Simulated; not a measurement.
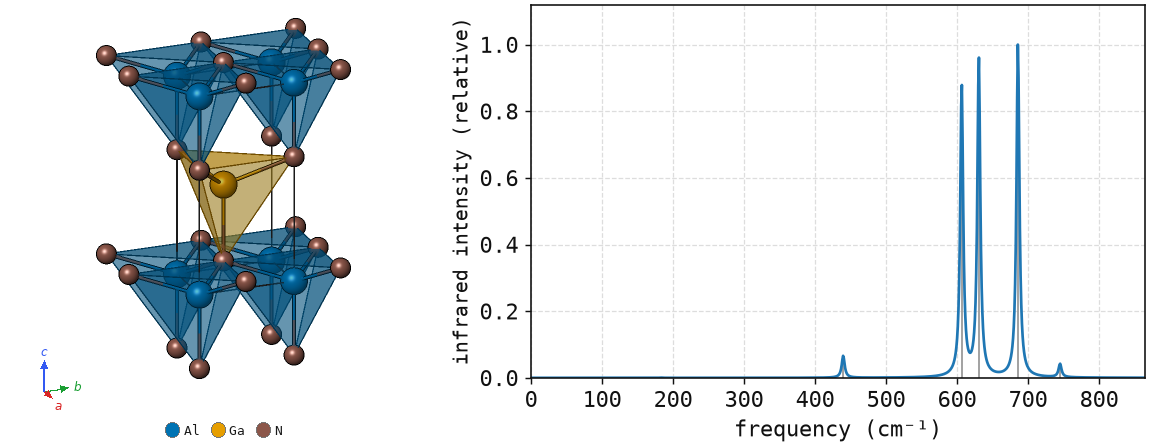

Calculation: infrared-active and silent optical phonons at the zone centre of an insulator with atoms at rest in the given cell, intensity summed over the level, zero macroscopic field, imaginary frequencies are negative; PAW. Level: LDA, no spin polarisation.

```csv
setting,value
wave cutoff,420 eV
k mesh,12×12×6
occupations,fixed
pressure,7 GPa
```

Structure:
```yaml
crystal:
  lattice:
    - [3.08703, 0.00000, 0.00000]
    - [-1.54352, 2.67345, 0.00000]
    - [0.00000, 0.00000, 4.99795]
  atoms:
    - { symbol: Al, position: [0.00000, 0.00000, 0.99968] }
    - { symbol: Ga, position: [0.66667, 0.33333, 0.49710] }
    - { symbol: N, position: [0.66667, 0.33333, 0.11270] }
    - { symbol: N, position: [0.00000, 0.00000, 0.62693] }
```

Infrared spectrum of the zone-centre phonons for AlGaN₂, space group P3m1 (No. 156). Lines are broadened by Lorentzians of 4.9 cm⁻¹ full width; the spectrum is scaled to its strongest line. These are zero-field (TO) frequencies; inactive modes don't show. The conventional cell is drawn beside the plot.

The strongest infrared line is at 685.6 cm⁻¹, followed by 630.5 (95 % of it), 606.4 (88 % of it) and 439.5 (7 % of it).

Cost: the LDA phonon run behind this took 2.7 min of wall time on one thread of Intel Xeon 6975P-C (Granite Rapids), with a peak memory of 1.4 GiB. Command: `dft run input.yaml --threads 1 --pin off --max-ram 3072MiB --backend cpu --events-out ev --progress --plain --runs-dir out`. The host was shared, so the time is rough. The program was a development build.
